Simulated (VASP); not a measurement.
System: cubic perovskite-type KMgF$_{3}$, space group Pm-3m, 5 atoms in the cell; cubic a = 3.986 Å. Starting point: PBE, VASP PAW PBE potentials, release 64 (K_sv_GW, Mg_GW, F_GW), no spin polarisation, no spin-orbit coupling, 4×4×4 k mesh, 500 eV cutoff, Gaussian smearing of 0.01 eV (VASP 6.6.1). Many-body step: G0W0 with GW iterations 1, cutoff of the response function 150 eV, frequency points 50 and empty bands 264.

In PBE the smallest gap over these k points is 7.32 eV, with direct gaps of 7.64 eV at Γ, 10.45 eV at R and 10.66 eV at X.

**What does G0W0 give?**

Over the k points that were corrected, the smallest gap goes from 7.32 eV in PBE (R to Γ) to 11.38 eV in G0W0 (R to Γ), a change of +4.06 eV (+56 %). Counted from the valence top, the lowest empty level moves by +4.06 eV at Γ, +4.78 eV at R and +4.43 eV at X; over the 10 points that were corrected the shifts run from +4.06 to +5.07 eV: a spread of 1.01 eV on a mean of 4.55 eV, so one scissor shift doesn't describe this level. The quasiparticle weight (renormalisation factor) lies between 0.80 and 0.89 for the top filled and first empty levels.

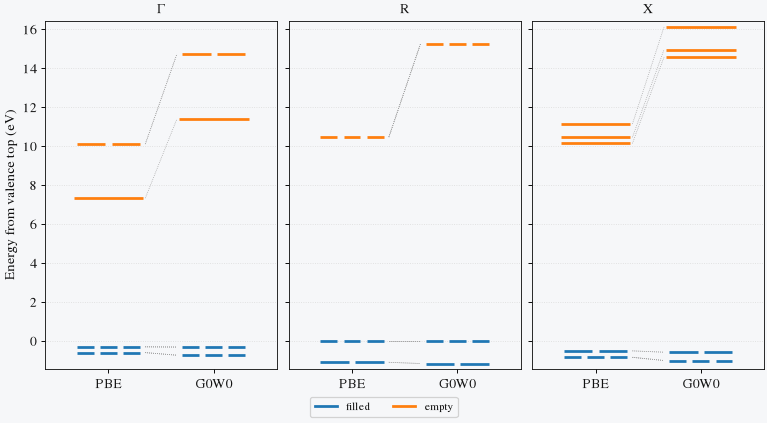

Levels at Γ, R and X in PBE and in G0W0, each set counted from its own valence top. Degenerate partners of corrected states are drawn at the same energy.

```
k point  PBE direct gap (eV)  G0W0 direct gap (eV)
      Γ                 7.64                 11.71
      R                10.45                 15.23
      X                10.66                 15.16
```

Bands, screening cutoff and mesh are small and nothing is extrapolated, so the quasiparticle values aren't converged.

Cost: the VASP run behind this (5 atoms in its input) needed 3.3 min (wall time) on 4 MPI ranks of Intel Xeon Platinum 8259CL (Skylake/Cascade Lake). Command: `mpirun -np 4 vasp_std > vasp.out`. The host was shared, so the time is rough.
